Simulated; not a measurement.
# TaO2: 8 runs along one coordinate

System: TaO2 (6 atoms in the cell).
Method: DFT PBEsol, scalar-relativistic, plane waves, PAW, no spin polarisation.

The 8 runs differ only in the geometry, by a strain of the cell at fixed fractional positions. Against run 5, the strain is εxx = −0.01 η, εxy = η and εyy = −0.01 η. The structure derives from a Materials Project entry.

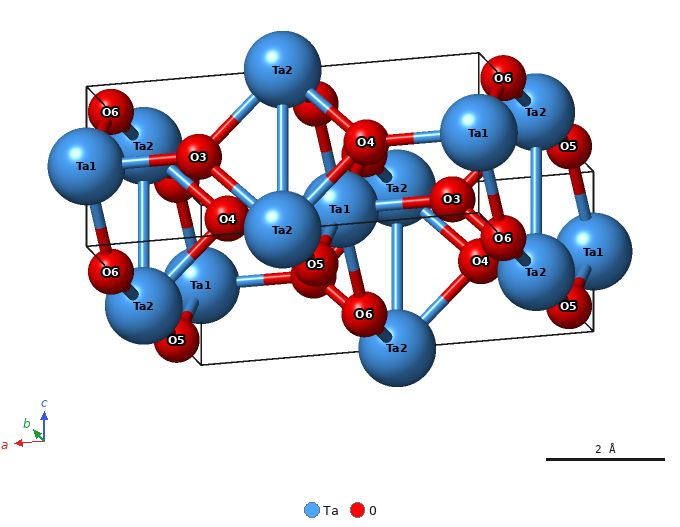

Figure 1. The structure of run 5 (ball-and-stick view of the cell 2 times as large as that of the calculation, set on its symmetry axes, seen at an oblique angle; atoms are numbered from 1 in the order of the input). An atom can appear more than once, as a periodic image.

### Input of run 5
```yaml
crystal:
  lattice:
    - [4.9509447791, 0.0371320858, 0.0]
    - [0.0371320858, 4.9509447791, 0.0]
    - [0.0, 0.0, 2.8508241367]
  atoms:
    - { symbol: Ta, position: [0.0, 0.0, 0.5] }
    - { symbol: Ta, position: [0.5, 0.5, 0.0] }
    - { symbol: O, position: [0.7134360097, 0.2865639903, 0.5] }
    - { symbol: O, position: [0.2865639903, 0.7134360097, 0.5] }
    - { symbol: O, position: [0.2134360097, 0.2134360097, 0.0] }
    - { symbol: O, position: [0.7865639903, 0.7865639903, 0.0] }
basis:
  ecutwfc: 420
kpoints:
  mp_grid: { grid: [10, 10, 16] }
hamiltonian:
  xc: pbesol
scf:
  occupations: { method: gaussian, width: 0.15 }
output:
  forces: true
  stress: true
  eigenvalues: true
```

Command:
```bash
dft run input.yaml --threads 1 --pin off --max-ram 2560MiB --backend cpu --events-out ev --progress --plain --runs-dir out
```

Lattice vectors (Å) and fractional positions of run 5:
```
   4.950945    0.037132    0.000000
   0.037132    4.950945    0.000000
   0.000000    0.000000    2.850824
Ta  0.000000  0.000000  0.500000
Ta  0.500000  0.500000  0.000000
O   0.713436  0.286564  0.500000
O   0.286564  0.713436  0.500000
O   0.213436  0.213436  0.000000
O   0.786564  0.786564  0.000000
```

Run 4 differs from it as follows:
```diff
-    - [4.9509447791, 0.0371320858, 0.0]
-    - [0.0371320858, 4.9509447791, 0.0]
+    - [4.9509447791, 0.0247547239, 0.0]
+    - [0.0247547239, 4.9509447791, 0.0]
```

### Results, with one run withheld

```tsv
run	strain parameter η (%)	free energy per atom, from the lowest run given (meV)	pressure (GPa)
1	−2.7502	16.16	0.61
2	−1.7501	3.84	0.14
3	−0.5000	0.00	−0.01
4	−0.2500	?	?
5	0.0000	2.05	0.07
6	0.5000	6.15	0.23
7	0.7500	8.98	0.34
8	1.0001	12.31	0.46
```

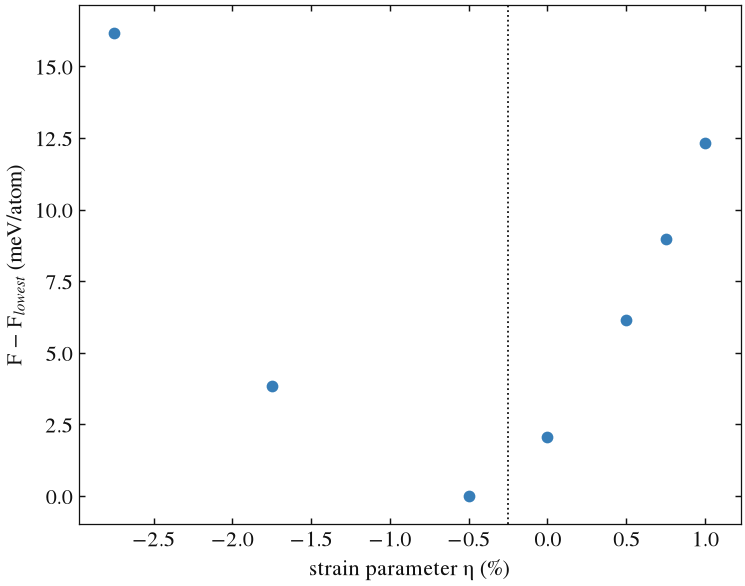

Figure 2. Free energy per atom of the runs given; the dotted line marks run 4.

Estimate the energy of run 4 from the others.

A cubic polynomial in the coordinate, fitted to the 7 runs given, misses them by under 0.01 meV per atom. With x = η + 0.3929, it reads F = 0.26433 + 2.9348 x + 4.1027 x² − 0.0011679 x³ (meV per atom). At run 4 it gives 0.77 meV per atom, and the run itself gives 0.77. The fit has its minimum at η = −0.7505 %.

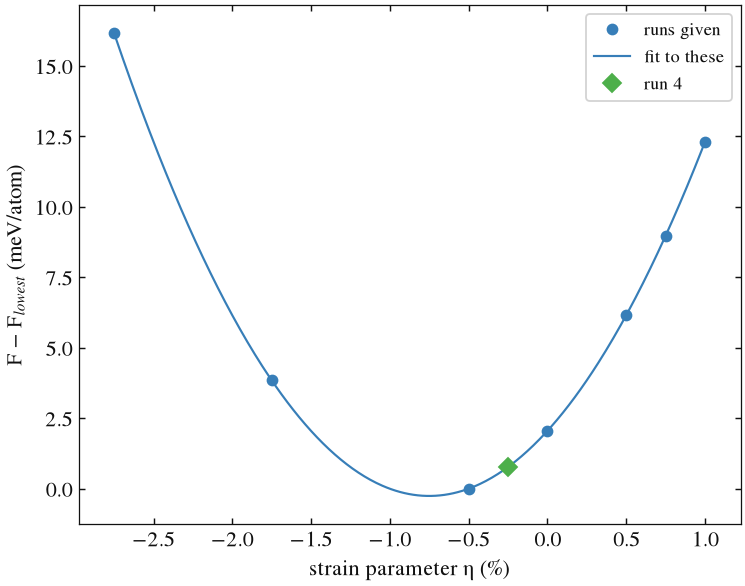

Figure 3. The fit and the withheld run.

### Output, shortened to warnings, some set-up lines, iterations and results (run 4)
```
Basis set: ecut = 420 eV, 1397 PW (Γ), exchange–correlation on 72×72×40 points (8 copies of the dense FFT grid, shifted against one another)
Symmetry: 8 space group operations
k-points: 279 of 1600
Initial density: superposition of atomic densities (neutral atoms: chi_scale 0, normalization atom), corrected by the library's trained network
[...]
SCF iter   1: F=—  HF=-21862.087503 eV  |F-HF|=—  |Δ(HF+E_count)|=         —  Δρ=1.72e-2  dr2=1.54e-1  ethr=1.77e-3  ⟨swp⟩=5.2  Hψ=36573  notcnv=0
SCF iter   2: F=—  HF=-21862.086765 eV  |F-HF|=—  |Δ(HF+E_count)|=   7.38e-4  Δρ=1.71e-2  dr2=1.39e-1  ethr=3.08e-4  ⟨swp⟩=2.0  Hψ=17048  notcnv=0  defer=248
SCF iter   3: F=—  HF=-21862.050559 eV  |F-HF|=—  |Δ(HF+E_count)|=   3.62e-2  Δρ=7.23e-4  dr2=2.24e-4  ethr=2.77e-4  ⟨swp⟩=2.0  Hψ=14412  notcnv=0  defer=248
SCF iter   4: F=—  HF=-21862.050626 eV  |F-HF|=—  |Δ(HF+E_count)|=   6.77e-5  Δρ=1.51e-4  dr2=1.28e-5  ethr=4.48e-7  ⟨swp⟩=2.0  Hψ=13268  notcnv=0  defer=218
SCF iter   5: F=—  HF=-21862.050591 eV  |F-HF|=—  |Δ(HF+E_count)|=   3.55e-5  Δρ=5.46e-5  dr2=1.77e-6  ethr=2.55e-8  ⟨swp⟩=2.0  Hψ=12900  notcnv=0  defer=216
SCF iter   6: F=—  HF=-21862.050591 eV  |F-HF|=—  |Δ(HF+E_count)|=   7.39e-8  Δρ=1.94e-5  dr2=2.79e-7  ethr=3.54e-9  ⟨swp⟩=2.0  Hψ=12748  notcnv=0  defer=216
SCF iter   7: F=-21862.050591 eV  HF=-21862.050591 eV  |F-HF|=2.71e-8  |Δ(HF+E_count)|=   6.30e-9  Δρ=5.36e-6  dr2=3.34e-8  ethr=2.00e-10  ⟨swp⟩=9.1  Hψ=32803  notcnv=0
SCF 1 converged in 7 iterations: F = -21862.050591 eV  dr2 = 3.34e-8
SCF converged after 7 iterations
Free energy (F): -21862.050591 eV
Harris-Foulkes:  -21862.050591 eV  (|F-HF|=2.71e-8)
Internal energy: -21862.026075 eV  (E = F + TS)
E sigma→0 (E₀):  -21862.038333 eV
Entropy (-TS):   -0.024516 eV (-4.086 meV/atom)
Fermi energy:    13.727756 eV
--- Per-component energies (eV) ---
  E_band       = -335.393355
  E_kinetic    = 1432.035037
  E_local      = -2827.972671  (includes V_loc(G=0)·N_el)
  E_nonlocal   = 227.408125
  E_hartree    = 993.661602
  E_xc         = -724.071871
  E_vxc        = -779.872317  (∫ρ·V_xc dr)
  E_paw        = -17155.575445  (= ΣΔE_a)
  E_vpaw       = -374.323505  (= ΣTr[D̂ρ^β])
  E_aug_tail   = 0.010244  (compensation charges beyond the density's cutoff)
  E_ewald      = -3808.089541
  E_core_change = 0.568445  (= ΣΔE_core)
  E_smearing   = -0.024516  (= −TS)
  E_closure    = -0.000000  (closes the sum)
  Σ components = -21862.050591   (vs F -21862.050591, Δ=0.00e0)
--- Forces (eV/Å), atoms counted from 1 ---
  atom   1  Ta     0.00000000     0.00000000     0.00000000
  atom   2  Ta     0.00000000     0.00000000     0.00000000
  atom   3  O     -0.04004696     0.04004696     0.00000000
  atom   4  O      0.04004696    -0.04004696     0.00000000
  atom   5  O      0.02674375     0.02674375     0.00000000
  atom   6  O     -0.02674375    -0.02674375     0.00000000
  max |Σ_I F_I| component: 0.00e0 eV/Å
--- Stress (GPa, compression-positive) ---
       -0.023017      -2.818960       0.000000
       -2.818960      -0.023017       0.000000
        0.000000       0.000000       0.117386
  P = ⅓ Tr σ = 0.0238 GPa (0.238 kbar)
```

Notes: Spin–orbit coupling is left out, which matters for Ta.

Timing: 8 timed runs behind this (PBEsol single point; inputs of 6 atoms) needed 13 to 15 s of wall time each (median 14 s), on one thread of Intel Xeon 6975P-C (Granite Rapids). The hosts were shared, and the program was a development build.
